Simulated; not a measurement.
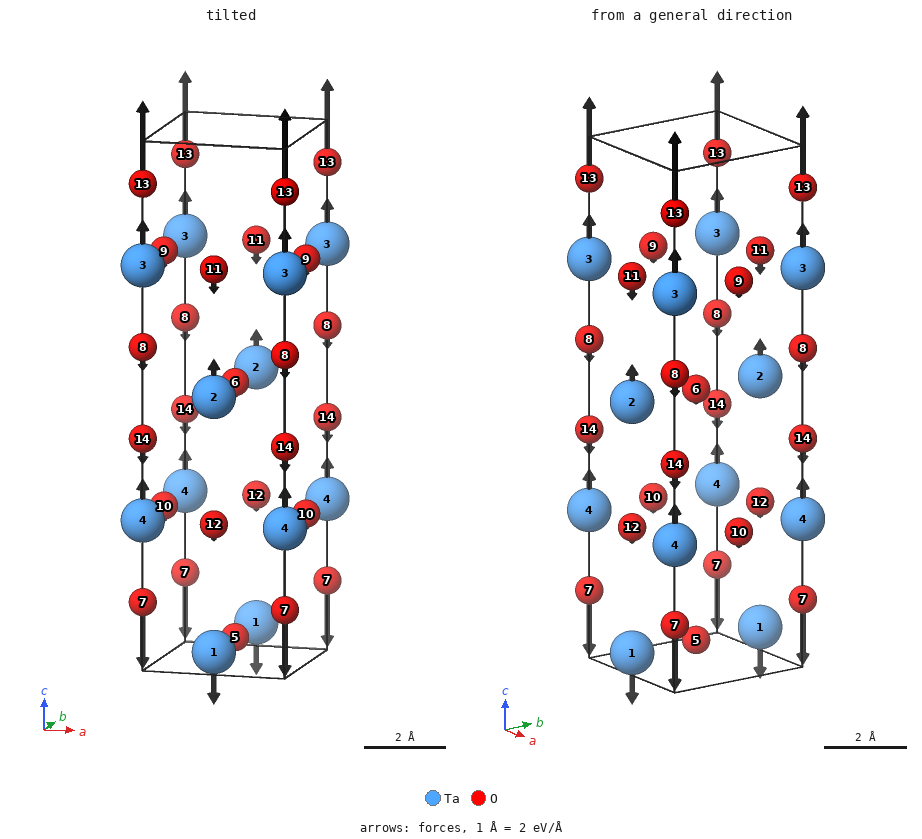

Spheres-only drawing of the structure, looking slightly off an axis and from a general direction. The parallelepiped is the simulation cell. The arrows are the computed forces on the atoms.

System: Ta₂O₅. Setup: unnamed code, DFT r2SCAN, scalar-relativistic, plane waves, PAW; 500 eV cutoff, k-grid 7×7×2, Gaussian smearing of 0.05 eV, no spin polarisation.

Q: Do the forces show a relaxed structure?

A: No. The atoms still feel forces of up to about 3.6 eV/Å, far above a usual threshold of 0.01 to 0.03 eV/Å.

Q: Identify the atom with the maximum force.

A: O13, about 3.6 eV/Å.

Starting structure: a structure listed in the Materials Project. The crystal was then opened or pressed together across a cut. It was run through an electronic-structure code as a DFT input.

The r2SCAN single point behind this (14 atoms in its input) took 37 s of wall time on 2 threads of virtual AMD Turin (Zen 5), with a peak memory of 0.99 GiB. The host was shared with other jobs. The program was a development build.
